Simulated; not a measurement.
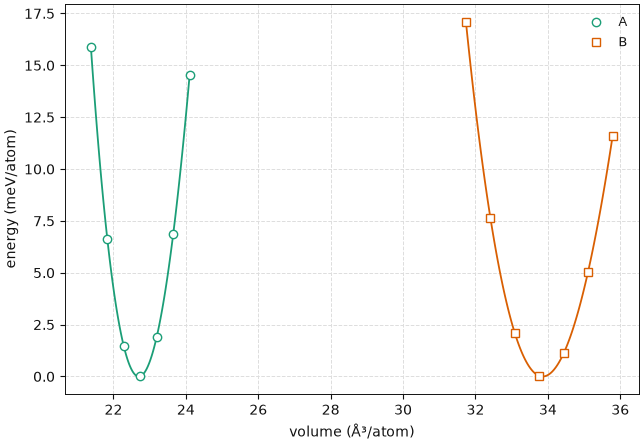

The figure compares two calculations of the energy against volume, each curve from its own zero. The first is for MgTe, space group F-43m (No. 216).

The cell holds 2 atoms.

Method: plane-wave DFT, no spin polarisation; energies at scaled volumes of the given cell, shape and fractions fixed, counted from the fit's minimum, third-order Birch-Murnaghan fit. Level: HSE06.

k mesh 4×4×4; occupations Fermi–Dirac; smearing width 0.05 eV; potentials built-in PAW; wave cutoff 420 eV; density cutoff 1680 eV.

In the second, Te is replaced by S on all its sites, which gives MgS in the same structure.

Which of A and B is the second calculation, and what did the change do?

A. The equilibrium volume falls from 33.85 to 22.70 Å³/atom (−33 %) and the bulk modulus rises from 37.0 to 59.5 GPa (+61 %).

For MgTe, limits of the calculation: coarse k mesh.

V0 and the bulk modulus come from third-order Birch–Murnaghan fits.

Cost: of two timed runs behind this (HSE06 equation of state; inputs of 2 atoms), the shorter took 45 s of wall time and the longer 54 s, on 2 threads of AMD EPYC 7R13 (Zen 3). The hosts were shared, so the times are rough. The program was a development build.
